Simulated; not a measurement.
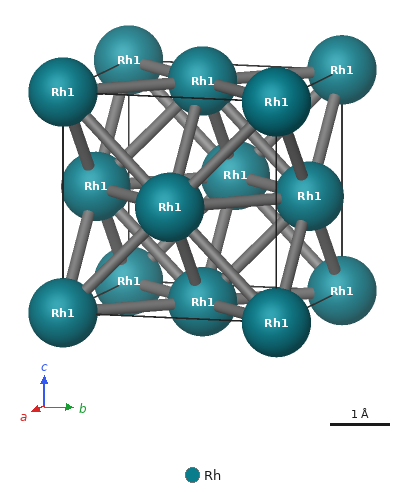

The input geometry of the first run (ball-and-stick view of the cell 4 times as large as that of the calculation, set on its symmetry axes, seen slightly off an axis; atoms are numbered from 1 in the order of the input).

# Rh: one change and its effect

System: Rh (1 atom in the cell).
Method of the first run: Kohn-Sham DFT of a periodic cell, PBEsol, built-in PAW, no spin polarisation.

The structure derives from an entry of the Crystallography Open Database. Text and figures count atoms from 1; the logs count them from 0 in places.

### The input, the first run
```yaml
crystal:
  lattice:
    - [0.0, 1.89785, 1.89785]
    - [1.89785, 0.0, 1.89785]
    - [1.89785, 1.89785, 0.0]
  atoms:
    - { symbol: Rh, position: [0.0, 0.0, 0.0] }
hamiltonian:
  xc: pbesol
  pseudopotentials: { kind: paw }
kpoints:
  mp_grid: { grid: [12, 12, 12] }
scf:
  occupations: { method: fermi_dirac, width: 0.05 }
output:
  forces: true
  stress: true
  eigenvalues: true
relax:
  f_tol: 0.01
  max_steps: 40
  cell: { stress_tol: 0.05 }
```

Command:
```bash
dft run input.yaml --threads 2 --pin off --max-ram 5632MiB --backend cpu --events-out ev --progress --plain --runs-dir out
```

Hardware: 2 threads of Arm Neoverse V1, 112 GiB of memory available, shared host.

### Output, shortened to warnings, some set-up lines, iterations and results (the first run)
```
Basis set: ecut = 420 eV, 283 PW (Γ), exchange–correlation on 36×36×36 points (8 copies of the dense FFT grid, shifted against one another)
Symmetry: 48 space group operations
k-points: 72 of 1728
Initial density: superposition of atomic densities (neutral atoms: chi_scale 0, normalization atom), corrected by the library's trained network
[...]
SCF iter   1: F=—  HF=-6338.756392 eV  |F-HF|=—  |Δ(HF+E_count)|=         —  Δρ=1.09e-2  dr2=1.34e-2  ethr=1.77e-3  ⟨swp⟩=5.1  Hψ=5218  notcnv=0
SCF iter   2: F=—  HF=-6338.752622 eV  |F-HF|=—  |Δ(HF+E_count)|=   3.77e-3  Δρ=4.12e-3  dr2=1.32e-3  ethr=7.88e-5  ⟨swp⟩=2.7  Hψ=2276  notcnv=0
SCF iter   3: F=—  HF=-6338.752220 eV  |F-HF|=—  |Δ(HF+E_count)|=   4.03e-4  Δρ=1.52e-3  dr2=6.12e-5  ethr=7.74e-6  ⟨swp⟩=2.5  Hψ=1411  notcnv=0
SCF iter   4: F=—  HF=-6338.752201 eV  |F-HF|=—  |Δ(HF+E_count)|=   1.88e-5  Δρ=9.21e-5  dr2=3.54e-7  ethr=3.60e-7  ⟨swp⟩=2.1  Hψ=1548  notcnv=0
SCF iter   5: F=-6338.752201 eV  HF=-6338.752201 eV  |F-HF|=1.15e-9  |Δ(HF+E_count)|=   4.01e-8  Δρ=2.23e-5  dr2=1.33e-8  ethr=2.08e-9  ⟨swp⟩=2.0  Hψ=1541  notcnv=0
[... 21 lines ...]
SCF iter   3: F=—  HF=-6338.754294 eV  |F-HF|=—  |Δ(HF+E_count)|=  6.31e-10  Δρ=6.54e-6  dr2=6.62e-10  ethr=2.69e-11  ⟨swp⟩=2.2  Hψ=1192  notcnv=0
SCF iter   4: F=—  HF=-6338.754294 eV  |F-HF|=—  |Δ(HF+E_count)|=  5.02e-10  Δρ=2.76e-6  dr2=1.13e-10  ethr=3.89e-12  ⟨swp⟩=2.0  Hψ=1546  notcnv=0
SCF iter   5: F=-6338.754294 eV  HF=-6338.754294 eV  |F-HF|=4.55e-12  |Δ(HF+E_count)|=  1.06e-10  Δρ=6.24e-7  dr2=5.84e-12  ethr=1.00e-12  ⟨swp⟩=3.2  Hψ=4026  notcnv=0
SCF 5 converged in 5 iterations: F = -6338.754294 eV  dr2 = 5.84e-12
relax step   5: F+E_penalty+E_count = -6338.75429444 eV  Δ(F+E_penalty+E_count) = +9.146e-5 eV  max|allowed force component| = 0.000e0 eV/Å  Δτ_max = 0.0000 Å  P = -0.002 GPa …
basis re-selected at this cell: Δ(F+E_penalty+E_count) = +9.146e-5 eV, ΔP = +0.000 GPa vs the last step (what re-selecting the basis moved, of the pressure what is left beyond the Pulay correction that the steps carried, after the strain that the cell walked since its last selection, with what the …
SCF converged after 5 iterations
Free energy (F): -6338.754294 eV
Harris-Foulkes:  -6338.754294 eV  (|F-HF|=4.55e-12)
Internal energy: -6338.746345 eV  (E = F + TS)
E sigma→0 (E₀):  -6338.750320 eV
Entropy (-TS):   -0.007949 eV (-7.949 meV/atom)
Fermi energy:    22.794540 eV
--- Per-component energies (eV) ---
  E_band       = -79.841270
  E_kinetic    = 573.634713
  E_local      = -1540.065672  (includes V_loc(G=0)·N_el)
  E_nonlocal   = 356.158647
  E_hartree    = 540.113804
  E_xc         = -220.859151
  E_vxc        = -278.295873  (∫ρ·V_xc dr)
  E_paw        = -3523.742589  (= ΣΔE_a)
  E_vpaw       = -271.501480  (= ΣTr[D̂ρ^β])
  E_aug_tail   = 0.000801  (compensation charges beyond the density's cutoff)
  E_ewald      = -2524.263097
  E_core_change = 0.276200  (= ΣΔE_core)
  E_smearing   = -0.007949  (= −TS)
  E_closure    = 0.000000  (closes the sum)
  Σ components = -6338.754294   (vs F -6338.754294, Δ=0.00e0)
--- Forces (eV/Å), atoms counted from 1 ---
  atom   1  Rh    -0.00000000     0.00000000    -0.00000000
  max |Σ_I F_I| component: 2.96e-31 eV/Å
--- Stress (GPa, compression-positive) ---
       -0.001659      -0.000000      -0.000000
       -0.000000      -0.001659      -0.000000
       -0.000000       0.000000      -0.001659
  P = ⅓ Tr σ = -0.0017 GPa (-0.017 kbar)
--- Relaxed structure (4 steps of the walk, 4 accepted, 1 SCFs on fresh bases) ---
  F+E_penalty+E_count = -6338.75429444 eV   max|allowed force component| = 0.000e0 eV/Å   (the final SCF, on the basis selected at the relaxed cell)
  cell:  # Å, volume = 13.4950 Å³
    - [-2.9616849941205615e-34, 1.8896497237338992, 1.8896497237338992]
    - [1.8896497237338992, -1.1719355675659856e-33, 1.8896497237338992]
    - [1.8896497237338992, 1.8896497237338992, -9.458284336062438e-34]
  atoms:
    - { symbol: Rh, position: [0.0, 0.0, 0.0] }
```

The second run used a changed input.

### The two runs side by side

| quantity | the first run | the second run |
| --- | --- | --- |
| outcome | converged | converged |
| free energy per atom (eV) | −6338.7543 | −6339.2586 |
| energy per atom, smearing taken to zero (eV) | −6338.7503 | −6339.2548 |
| gap on the mesh (eV) | 0.00 | 0.00 |
| pressure (GPa) | 0.00 | −0.03 |
| volume per atom (Å³) | 13.50 | 13.26 |
| largest force (eV/Å) | 0.000 | 0.000 |
| SCF iterations | 21 | 24 |
| irreducible k-points | 72 | 72 |
| wall time (shared host) | 2.8 s | 3.7 s |

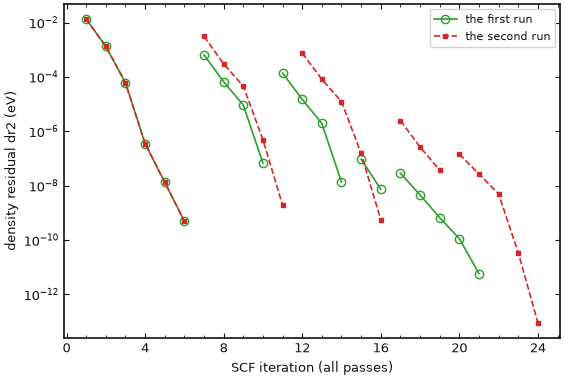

Convergence of the two runs: density residual dr2 against the SCF iteration. A break in a curve parts two SCF passes. The first run takes 21 iterations in all, and the second run takes 24.

Which change of the input explains these differences?

The change (lines with − go, lines with + come):
```diff
+  dispersion: d4
```

The total energies belong to different models, so their difference says nothing on which is more stable or more accurate. The volume per atom goes from 13.50 to 13.26 Å³. The SCF takes 24 iterations over all geometry steps against 21.

### Output, shortened to warnings, some set-up lines, iterations and results (the second run)
```
Basis set: ecut = 420 eV, 283 PW (Γ), exchange–correlation on 36×36×36 points (8 copies of the dense FFT grid, shifted against one another)
Symmetry: 48 space group operations
k-points: 72 of 1728
Initial density: superposition of atomic densities (neutral atoms: chi_scale 0, normalization atom), corrected by the library's trained network
[...]
SCF iter   1: F=—  HF=-6339.251157 eV  |F-HF|=—  |Δ(HF+E_count)|=         —  Δρ=1.09e-2  dr2=1.34e-2  ethr=1.77e-3  ⟨swp⟩=5.1  Hψ=5218  notcnv=0
SCF iter   2: F=—  HF=-6339.247387 eV  |F-HF|=—  |Δ(HF+E_count)|=   3.77e-3  Δρ=4.12e-3  dr2=1.32e-3  ethr=7.88e-5  ⟨swp⟩=2.7  Hψ=2276  notcnv=0
SCF iter   3: F=—  HF=-6339.246984 eV  |F-HF|=—  |Δ(HF+E_count)|=   4.03e-4  Δρ=1.52e-3  dr2=6.12e-5  ethr=7.74e-6  ⟨swp⟩=2.5  Hψ=1411  notcnv=0
SCF iter   4: F=—  HF=-6339.246966 eV  |F-HF|=—  |Δ(HF+E_count)|=   1.88e-5  Δρ=9.21e-5  dr2=3.54e-7  ethr=3.60e-7  ⟨swp⟩=2.1  Hψ=1548  notcnv=0
SCF iter   5: F=-6339.246966 eV  HF=-6339.246966 eV  |F-HF|=1.15e-9  |Δ(HF+E_count)|=   4.01e-8  Δρ=2.23e-5  dr2=1.33e-8  ethr=2.08e-9  ⟨swp⟩=2.0  Hψ=1541  notcnv=0
[... 24 lines ...]
SCF iter   3: F=—  HF=-6339.258638 eV  |F-HF|=—  |Δ(HF+E_count)|=   3.68e-9  Δρ=7.84e-6  dr2=4.95e-9  ethr=1.58e-10  ⟨swp⟩=2.1  Hψ=1238  notcnv=0
SCF iter   4: F=—  HF=-6339.258638 eV  |F-HF|=—  |Δ(HF+E_count)|=   1.13e-9  Δρ=1.53e-6  dr2=3.41e-11  ethr=2.91e-11  ⟨swp⟩=2.8  Hψ=1513  notcnv=0
SCF iter   5: F=-6339.258638 eV  HF=-6339.258638 eV  |F-HF|=9.09e-13  |Δ(HF+E_count)|=  8.73e-11  Δρ=6.34e-8  dr2=9.09e-14  ethr=1.00e-12  ⟨swp⟩=5.0  Hψ=3688  notcnv=0
SCF 5 converged in 5 iterations: F = -6339.258638 eV  dr2 = 9.09e-14
relax step   5: F+E_penalty+E_count = -6339.25863795 eV  Δ(F+E_penalty+E_count) = +2.292e-4 eV  max|allowed force component| = 0.000e0 eV/Å  Δτ_max = 0.0000 Å  P = -0.025 GPa …
basis re-selected at this cell: Δ(F+E_penalty+E_count) = +2.292e-4 eV, ΔP = +0.002 GPa vs the last step (what re-selecting the basis moved, of the pressure what is left beyond the Pulay correction that the steps carried, after the strain that the cell walked since its last selection, with what the …
SCF converged after 5 iterations
Free energy (F): -6339.258638 eV
Harris-Foulkes:  -6339.258638 eV  (|F-HF|=9.09e-13)
Internal energy: -6339.250951 eV  (E = F + TS)
E sigma→0 (E₀):  -6339.254794 eV
Entropy (-TS):   -0.007687 eV (-7.687 meV/atom)
Fermi energy:    23.309560 eV
--- Per-component energies (eV) ---
  E_band       = -72.275157
  E_kinetic    = 574.310654
  E_local      = -1518.866777  (includes V_loc(G=0)·N_el)
  E_nonlocal   = 356.165750
  E_hartree    = 533.152896
  E_xc         = -221.127449
  E_vxc        = -278.654553  (∫ρ·V_xc dr)
  E_paw        = -3523.772907  (= ΣΔE_a)
  E_vpaw       = -271.536808  (= ΣTr[D̂ρ^β])
  E_aug_tail   = 0.000787  (compensation charges beyond the density's cutoff)
  E_ewald      = -2538.881953
  E_disp       = -0.508152  (pairwise vdW)
  E_core_change = 0.276200  (= ΣΔE_core)
  E_smearing   = -0.007687  (= −TS)
  E_closure    = 0.000000  (closes the sum)
  Σ components = -6339.258638   (vs F -6339.258638, Δ=0.00e0)
--- Forces (eV/Å), atoms counted from 1 ---
  atom   1  Rh     0.00000000     0.00000000    -0.00000000
  max |Σ_I F_I| component: 4.93e-32 eV/Å
--- Stress (GPa, compression-positive) ---
       -0.025039      -0.000000      -0.000000
       -0.000000      -0.025039       0.000000
       -0.000000       0.000000      -0.025039
  P = ⅓ Tr σ = -0.0250 GPa (-0.250 kbar)
--- Relaxed structure (4 steps of the walk, 4 accepted, 1 SCFs on fresh bases) ---
  F+E_penalty+E_count = -6339.25863795 eV   max|allowed force component| = 0.000e0 eV/Å   (the final SCF, on the basis selected at the relaxed cell)
  cell:  # Å, volume = 13.2633 Å³
    - [2.6750703172701844e-34, 1.8787691406421247, 1.8787691406421247]
    - [1.8787691406421247, -6.751367943586655e-34, 1.8787691406421247]
    - [1.8787691406421247, 1.8787691406421247, -2.547686016447788e-35]
  atoms:
    - { symbol: Rh, position: [0.0, 0.0, 0.0] }
```
